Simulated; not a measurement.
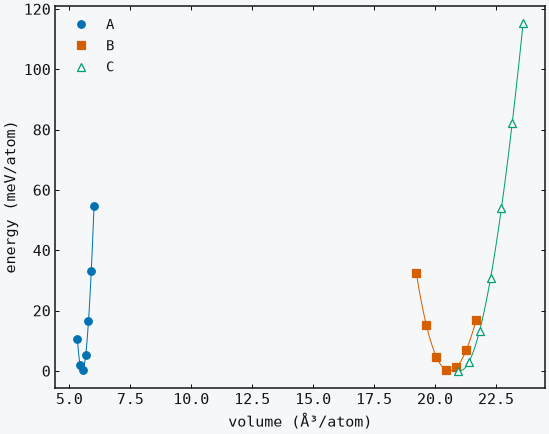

Plotted: energy against volume, with one curve for each compound, for C, TePt and TiTe (all in space group P6_3/mmc (No. 194)). The labels are replaced by letters.

Computed with an electronic-structure code: plane-wave DFT, no spin polarisation; energies at scaled volumes of the given cell, shape and fractions fixed, counted from the fit's minimum, third-order Birch-Murnaghan fit. Level: LDA.

```json
{"setting": "occupations", "value": "Fermi–Dirac"}
{"setting": "smearing width", "value": "0.05 eV"}
{"setting": "potentials", "value": "built-in PAW"}
{"setting": "wave cutoff", "value": "420 eV"}
{"setting": "density cutoff", "value": "1680 eV"}
```

**Which letter stands for which compound?**

A: C; B: TiTe; C: TePt.

Note: the fit and the printed pressures don't fully agree, or the minimum lies near the end of the range (TePt); spin-orbit coupling left out, heavy elements (TePt); shape and atomic fractions are frozen while scaling, which makes layered, chain and framework solids too stiff.

Time and hardware: 3 timed runs behind this (LDA equation of state; inputs of 4 atoms) needed 7.4 to 36 s of wall time each, on 2 threads of Arm Neoverse V1 or Intel Xeon at 2.5 GHz (Skylake/Cascade Lake). The hosts were shared with other jobs. The program was a development build.
